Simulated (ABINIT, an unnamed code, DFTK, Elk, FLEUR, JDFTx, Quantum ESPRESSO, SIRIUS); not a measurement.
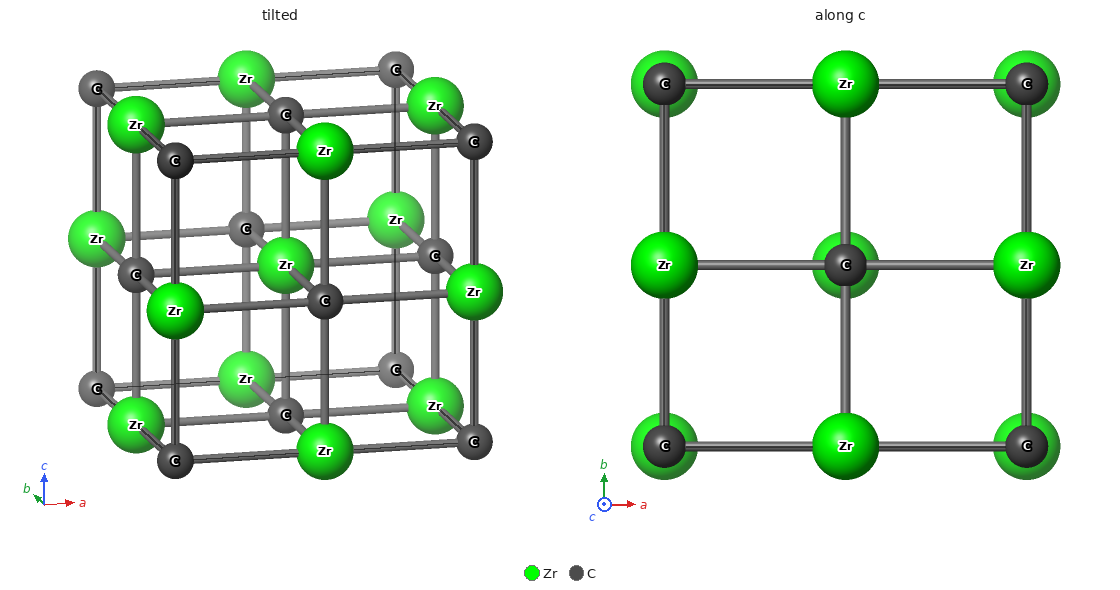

ZrC, rock salt (NaCl type), space group Fm-3m (No. 225), a = 4.730 Å, b = 4.730 Å, c = 4.730 Å, α = 90.00°, β = 90.00°, γ = 90.00° (13.23 Å³/atom). View slightly off an axis and along the c axis, drawn as a ball-and-stick model. The conventional unit cell is outlined; an atom on or near a face, edge or corner is repeated at each equivalent position. The cell is a structure as deposited in the Crystallography Open Database.

The cell was scaled uniformly, at fixed shape and fractional positions, in eight programs or potential sets. Alike in all runs: functional PBE; k mesh 10 × 10 × 10 on the run's cell of 2 atoms; occupations fermi-dirac, width 0.05 eV; no spin polarisation; no spin-orbit coupling.

Energies from FLEUR (all-electron):

| volume (Å³/atom) | E − E(lowest point) (meV/atom) |
| --- | --- |
| 12.434 | 21.74 |
| 12.699 | 6.62 |
| 12.963 | 0.00 |
| 13.228 | 1.13 |
| 13.493 | 9.16 |
| 13.757 | 23.48 |
| 14.022 | 43.51 |

Fit a third-order Birch-Murnaghan equation of state to these points.

V0 = 13.06 Å³/atom (a0 = 4.709 Å), B0 = 222 GPa and B0′ = 4.0. V0 lies 1.3 % below the volume of the cell as given.

The same fit in all programs:

| program | V0 (Å³/atom) | a0 (Å) | B0 (GPa) | B0′ |
| --- | --- | --- | --- | --- |
| FLEUR (all-electron) | 13.06 | 4.709 | 222 | 4.0 |
| Elk (all-electron) | ? | ? | ? | ? |
| Quantum ESPRESSO (SSSP 1.3 efficiency) | 13.05 | 4.708 | 222 | 4.1 |
| SIRIUS (PseudoDojo 0.4.1 standard) | 13.06 | 4.710 | 222 | 4.1 |
| unnamed-code LAPW (all-electron) | 13.05 | 4.709 | 222 | 4.1 |
| JDFTx (PseudoDojo 0.5 standard) | 13.06 | 4.710 | 222 | 4.1 |
| ABINIT (JTH PAW PBE v2.0) | 13.05 | 4.709 | 221 | 3.9 |
| DFTK (PseudoDojo 0.4.1 standard) | 13.06 | 4.710 | 222 | 4.1 |

What does Elk (all-electron) give?

V0 = 13.06 Å³/atom, a0 = 4.709 Å, B0 = 222 GPa and B0′ = 4.1. The other rows span 13.05 to 13.06 Å³/atom and 221 to 222 GPa.

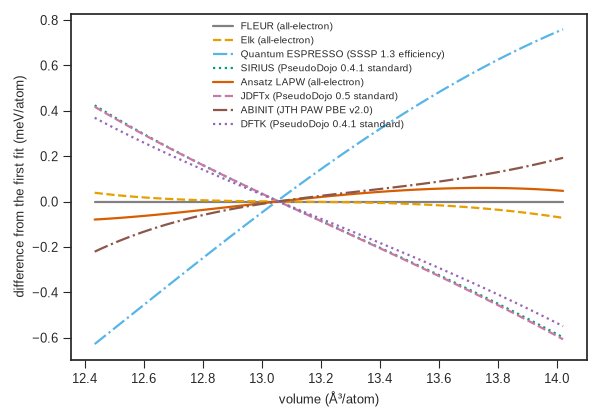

Each fitted curve, counted from its own minimum, less that of FLEUR (all-electron). With one functional throughout, the spread comes from potentials, basis sets and numerical settings; B0′ is uncertain by a few tenths over so narrow a range.

Wall time of the runs with 2 atoms in the input: PBE equation of state in the unnamed code, 61 s on one thread. The hosts were shared, so the times are rough. The unnamed code was a development build. Quantum ESPRESSO was version 7.5.
